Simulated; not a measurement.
Take the following structure.

```
Si C
1.0
     4.37964    0.00000    0.00000
     0.00000    4.37964    0.00000
     0.00000    0.00000    4.37964
Si C
4 4
Direct
  0.00000 0.00000 0.00000
  0.00000 0.50000 0.50000
  0.50000 0.00000 0.50000
  0.50000 0.50000 0.00000
  0.75000 0.25000 0.25000
  0.75000 0.75000 0.75000
  0.25000 0.25000 0.75000
  0.25000 0.75000 0.25000
```

**Work out the structure from the coordinates.**

Formula: SiC. Symmetry: F-43m (No. 216), face-centred cubic lattice. It belongs to the family called zinc blende (sphalerite type). With Z = 4, the cell contains 4 Si, 4 C. Each Si atom is coordinated by four C in a tetrahedral arrangement at 1.90 Å. C is linked to four Si in a tetrahedral arrangement at 1.90 Å. The bonds build a three-dimensional framework.

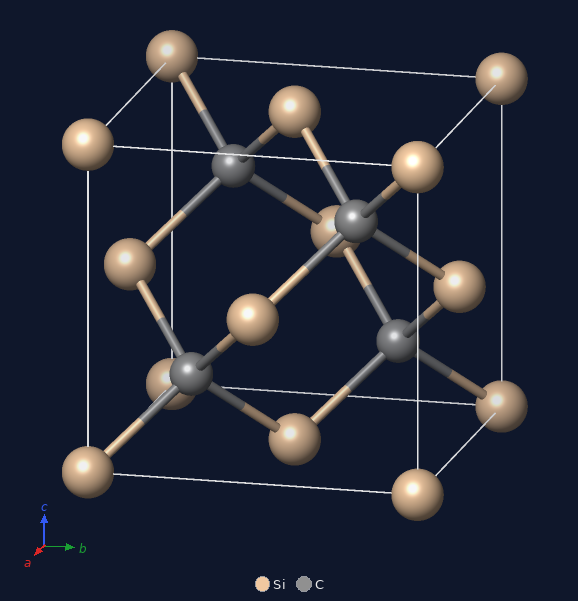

This ball-and-stick model is shown slightly off an axis. One conventional unit cell is framed, with atoms on its boundary repeated.

Its origin is a structure as deposited in the Crystallography Open Database. Atoms and cell were optimised with DFT PBE, scalar-relativistic, plane waves, PAW.

The PBE cell relaxation behind this (2 atoms in its input) needed 63 s of wall time on one thread of Intel Xeon Platinum 8259CL (Skylake/Cascade Lake), with a peak memory of 0.5 GiB. The host was shared with other jobs. The program was a development build.
